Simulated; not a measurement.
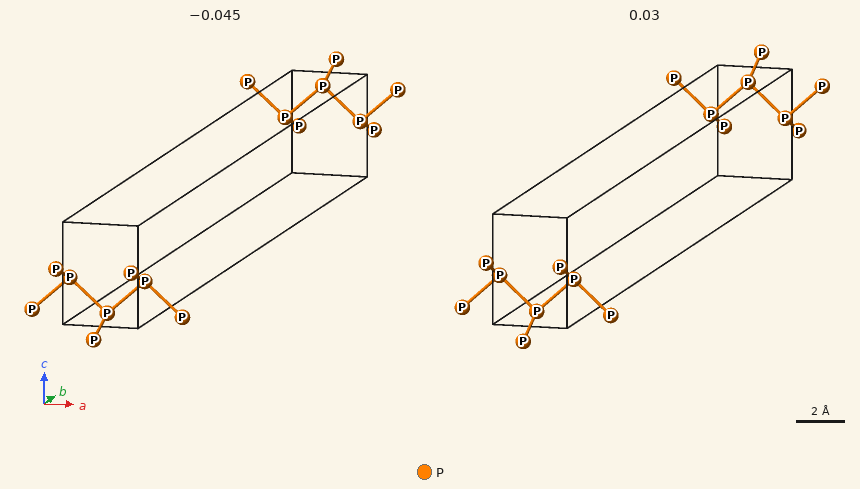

Solid P (set up in Pmna), under uniaxial strain along c (a, b and atoms relaxed), with energies (extrapolated to zero smearing) counted from the relaxed crystal, which is the row at zero. The picture shows the first and the last member. A ball-and-stick model of the cell of the calculation, seen slightly off an axis.

Computed with an electronic-structure code: DFT r2SCAN, scalar-relativistic, plane waves, PAW. Settings: plane-wave cutoff 500 eV; k-point mesh 8 × 1 × 6; occupations gaussian; smearing width 0.02 eV; no spin polarisation; force threshold 0.008 eV/Å.

```csv
strain,energy (meV/atom),a (Å),b (Å),c (Å),band gap (eV)
−0.045,6.78,3.320,35.251,4.428,0.91
−0.03,2.97,3.309,35.120,4.497,0.98
−0.015,?,?,?,?,?
0.0,0.00,3.290,34.859,4.636,1.09
0.015,0.76,3.283,34.728,4.706,1.14
0.03,2.94,3.277,34.597,4.775,1.19
```

> One row is withheld. What does the calculation give there?

A parabola through three neighbouring rows (−0.045, −0.03, 0.0) gives, with Lagrange weights, (−0.3333)(6.78) + (1.0000)(2.97) + (0.3333)(0.00) = 0.71 meV/atom. The calculation gives 0.72 meV/atom (a = 3.299 Å, b = 34.989 Å, c = 4.567 Å). The estimate is 0.01 meV/atom too low. For the gap a parabola through the rows −0.045, −0.03, 0.0 gives 1.04 eV, and the calculation 1.04 eV (semilocal gaps, lower than measured ones as a rule). From the first member to the last: P–P 2.239 → 2.256 Å, P–P 2.210 → 2.204 Å.

The whole series:

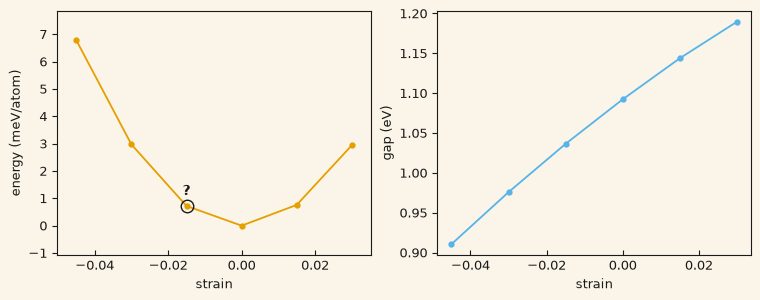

Whether another phase lies lower wasn't checked.

Limits of the set-up: without a dispersion correction the spacing of layers or molecules that only dispersion holds together is unreliable.

Wall times with 4 atoms in the input, where recorded: r2SCAN single point, 20 s on one thread of Arm Neoverse V2; r2SCAN cell relaxation (5 runs), 4.7 to 5.4 min each on one thread of Intel Xeon at 2.5 GHz (Skylake/Cascade Lake). Launch command: `dft run input.yaml --threads 1 --pin off --max-ram 2560MiB --backend cpu --events-out ev --progress --plain --runs-dir out`. This isn't a like-for-like benchmark. The hosts were shared with other jobs. The program was a development build.
